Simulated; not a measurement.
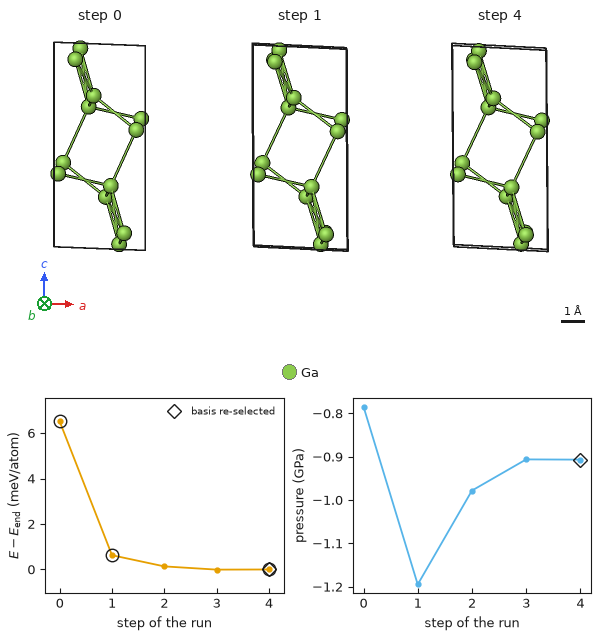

Frames of a relaxation of a crystal of Ga (set up in P2_1/c), marked on the history of the run. Style: ball-and-stick. Shown: the reduced cell, along the b axis. Lengths and directions refer to the drawn axes.

Case: film's bulk on the substrate's plane, third vector and atoms relaxed.

The calculation used DFT PBE, scalar-relativistic, plane waves, PAW.

The input:
```yaml
crystal:
  lattice:
    - [6.6994692723, 0.0, 0.0]
    - [-2.2331564241, 9.9869791373, 0.0]
    - [-1.4368516086, 1.6064489352, 3.7573712369]
  atoms:
    - { symbol: Ga, position: [0.2737773165, 0.3087424979, 0.3437076794] }
    - { symbol: Ga, position: [0.6071106498, 0.9754091646, 0.3437076794] }
    - { symbol: Ga, position: [0.9404439831, 0.6420758313, 0.3437076794] }
    - { symbol: Ga, position: [0.0029157694, 0.079604045, 0.1562923206] }
    - { symbol: Ga, position: [0.3362491027, 0.7462707117, 0.1562923206] }
    - { symbol: Ga, position: [0.6695824361, 0.4129373783, 0.1562923206] }
    - { symbol: Ga, position: [0.0595560169, 0.3579241687, 0.6562923206] }
    - { symbol: Ga, position: [0.3928893502, 0.0245908354, 0.6562923206] }
    - { symbol: Ga, position: [0.7262226835, 0.6912575021, 0.6562923206] }
    - { symbol: Ga, position: [0.3304175639, 0.5870626217, 0.8437076794] }
    - { symbol: Ga, position: [0.6637508973, 0.2537292883, 0.8437076794] }
    - { symbol: Ga, position: [0.9970842306, 0.920395955, 0.8437076794] }
basis:
  ecutwfc: 420
kpoints:
  mp_grid: { grid: [6, 4, 9] }
hamiltonian:
  xc: pbe
scf:
  occupations: { method: gaussian, width: 0.1 }
output:
  forces: true
  stress: true
  eigenvalues: true
relax:
  adjacent_minimum: "off"
  f_tol: 0.01
  max_steps: 50
  cell: { fix: [a, b, gamma], stress_tol: 0.1 }
```

Command:
```bash
dft run input.yaml --threads 8 --pin off --max-ram 28672MiB --backend cpu --events-out ev --progress --plain --runs-dir out
```

### What happens along the run?

The energy falls by 6.5 meV per atom in 3 accepted moves (4 points after the start). The largest force component goes from 0.11 to 0.0025 eV/Å. Pressure: −0.78 GPa at the start and −0.91 GPa at the end. The SCF was repeated once at an unchanged geometry on a basis and grid sized afresh for the cell, which shifted the energy by less than 0.05 meV per atom at most. The largest moves relative to the cell, 0.033 Å, are those of Ga4, Ga5, Ga6, Ga10, Ga11 and Ga12. Ga11 goes roughly along [0 −2 −1]. The drawn cell changes as follows: a 4.332 → 4.450 Å (+2.7 %), b 6.663 → 6.594 Å (−1.0 %), c 9.219 → 9.058 Å (−1.7 %), α 94.5° → 92.8°, β 90.7° → 92.0°, γ 108.5° → 108.3°; the volume changes by +0.1 %. Some distances before and after: Ga4–Ga11 2.793 → 2.714 Å, Ga1–Ga8 2.793 → 2.715 Å, Ga1–Ga7 2.518 → 2.549 Å, Ga1–Ga4 2.876 → 2.900 Å. The space group, which depends on the tolerance, stays P2_1/c (No. 14). The run took 56 s on 8 threads of AMD EPYC 9R45 96-Core Processor (Zen 5), on a shared host, peak memory 2.6 GiB. Energy changes below include the shifts from bases selected anew. From step 0 to 1: Ga atoms move most (0.02 Å), volume +0.7 %, energy −5.9 meV per atom. From step 1 to 4: Ga atoms move most (0.02 Å), volume −0.6 %, energy −0.6 meV per atom.

```tsv
step	E − E(0), meV/atom	largest force component, eV/Å	pressure, GPa	volume, Å³/atom	note
0	0.00	0.1101	-0.78	20.950	
1	-5.88	0.0461	-1.19	21.101	
2	-6.37	0.0153	-0.98	21.005	
3	-6.52	0.0024	-0.91	20.978	
4	-6.51	0.0025	-0.91	20.978	same geometry, new basis
```
